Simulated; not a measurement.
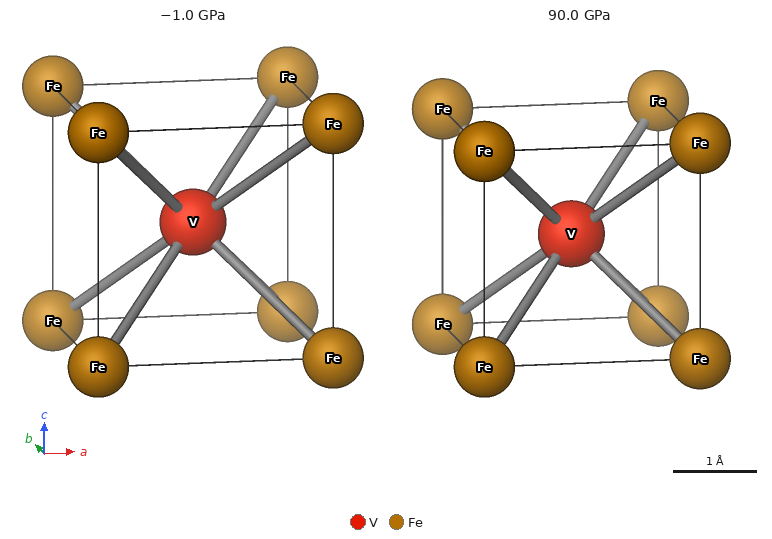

Crystalline VFe (set up in Pm-3m), relaxed (cell and atoms) at several target pressures. The picture shows the first and the last member. A ball-and-stick model of the cell of the calculation, seen slightly off an axis.

Computed with an electronic-structure code: DFT PBE, scalar-relativistic, plane waves, PAW. Set-up: plane-wave cutoff 420 eV; k-point mesh 14 × 14 × 14 at −1.0 to 25.0, 16 × 16 × 16 at 50.0 and 90.0 GPa; occupations gaussian; smearing width 0.1 eV; collinear spin; cell and atoms relaxed; force threshold 0.008 eV/Å.

| pressure (GPa) | volume (Å³/atom) | a (Å) |
| --- | --- | --- |
| −1.0 | 12.012 | 2.885 |
| 0.0 | 11.951 | 2.881 |
| 1.0 | 11.891 | 2.876 |
| 4.0 | 11.719 | 2.862 |
| 12.0 | ? | ? |
| 25.0 | 10.835 | 2.788 |
| 50.0 | 10.125 | 2.726 |
| 90.0 | 9.326 | 2.652 |

> One row is withheld. What does the calculation give there?

Murnaghan's form V = V₀(1 + B′P/B₀)^(−1/B′), with V₀ = 11.951 Å³ from the row at zero pressure, fits the other rows with B₀ = 207 GPa and B′ = 4.20 (largest miss 0.012 Å³). At 12.0 GPa it gives 11.951 × (1 + 4.20 × 12.0/207)^(−1/4.20) = 11.347 Å³ per atom. The calculation gives 11.336 Å³/atom (a = 2.830 Å). The estimate is 0.011 Å³/atom too high. From the first member to the last: V–V 2.885 → 2.652 Å, Fe–V 2.499 → 2.297 Å.

The whole series:

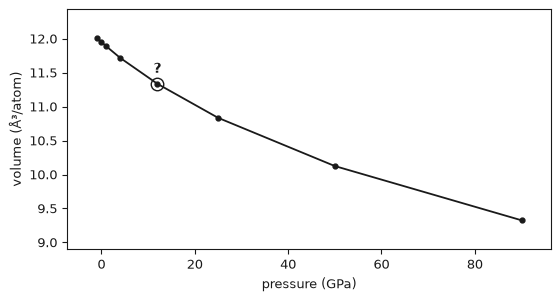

The cells carry a magnetic moment (0.9 to 0.6 μB per cell, summed over the sites, first to last member); only the order that this cell allows was tried.

Cost: 8 of the runs behind this (inputs of 2 atoms) took 22 to 55 s of wall time each (median 40 s), on one thread (processor not recorded). For example: PBE cell relaxation, 39 s. Launch command: `dft run input.yaml --threads 1 --pin off --max-ram 1331MiB --backend cpu --events-out ev --progress --plain --runs-dir out`. The program was a development build.
